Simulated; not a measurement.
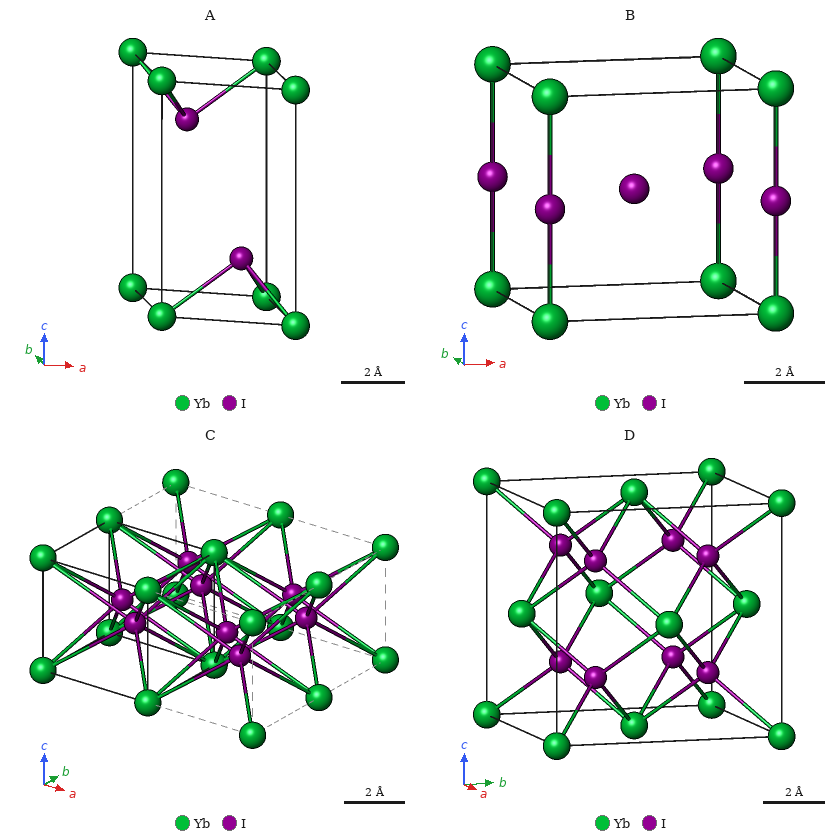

Four structures of YbI2, each relaxed to rest (conventional cells in solid outline, small ones repeated, each panel with its own scale). Method: DFT PBE, scalar-relativistic, plane waves, PAW, without spin polarisation (spin-restricted runs, not always the ground states).

Name the structure in each panel.

Answer. A: cadmium iodide (CdI₂, 1T) type, P-3m1; B: 3 atoms a cell on a primitive tetragonal lattice, P4/mmm; C: AlB₂ type, P6/mmm; D: fluorite (CaF₂ type), Fm-3m.

Which of these is lowest in energy, and how far above it do the others lie?

Answer. A, then D (+177 meV/atom), C (+979 meV/atom) and B (+1070 meV/atom), energies at zero smearing.

Collect the results in a table.

Answer.
| panel | structure | E − E(lowest) (meV/atom) | volume (Å³/atom) | gap (eV) |
| --- | --- | --- | --- | --- |
| A | P-3m1 | 0 | 45.0 | 0.97 |
| D | Fm-3m | 177 | 39.6 | 0.49 |
| C | P6/mmm | 979 | 38.2 | metal |
| B | P4/mmm | 1070 | 65.0 | 0.15 |

Some of these may be structure types tried for this composition rather than known phases, and the most stable form need not be among them. Gaps are taken on the k-mesh, the band path or extra points of each run.

Time and hardware: 4 timed runs behind this (PBE cell relaxation; inputs of 3 atoms) needed 25 s to 1.8 min of wall time each, on one thread of Arm Neoverse V1 or Intel Xeon Platinum 8259CL (Skylake/Cascade Lake). The hosts were shared with other jobs. The program was a development build.
